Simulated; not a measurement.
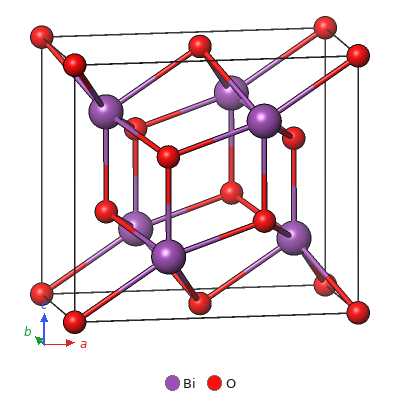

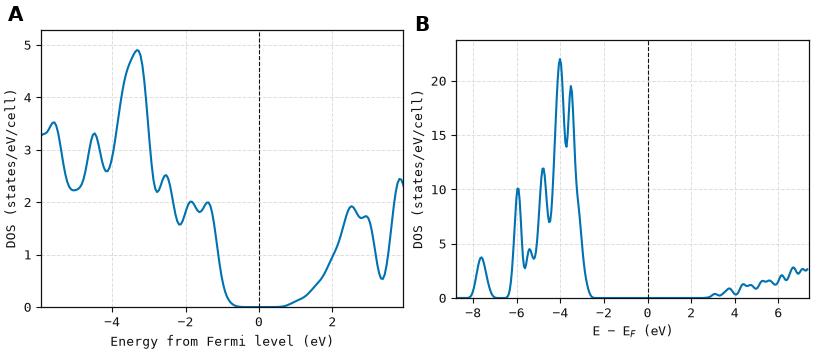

The first picture shows a structure, the second two computed total densities of states of different materials (energies from the Fermi level, put mid-gap where there is a gap; curves built from the levels of the k mesh are broadened by Gaussians of 0.3 to 0.4 eV). The structure was calculated with DFT, HSE06, plane waves, PAW, no spin polarisation.

Q: Which plot belongs to the structure shown?

A: A. The structure is Bi2O3, space group C2/m, 5 atoms in the cell, uniaxial (y) strain −2.0%, and the calculation gives a gap of 1.9 eV. The other plot: B is Na3GaF6, space group I4/mmm, 10 atoms in the cell, Cs3YF6-139 type type (r2SCAN+rVV10, gap 5.5 eV).

Wall time of the runs: r2SCAN+rVV10 single point (10 atoms), 13 s; HSE06 single point (5 atoms), 90 s. They ran on 4 threads of Arm Neoverse V1. This isn't a like-for-like benchmark. The hosts were shared, and the program was a development build.
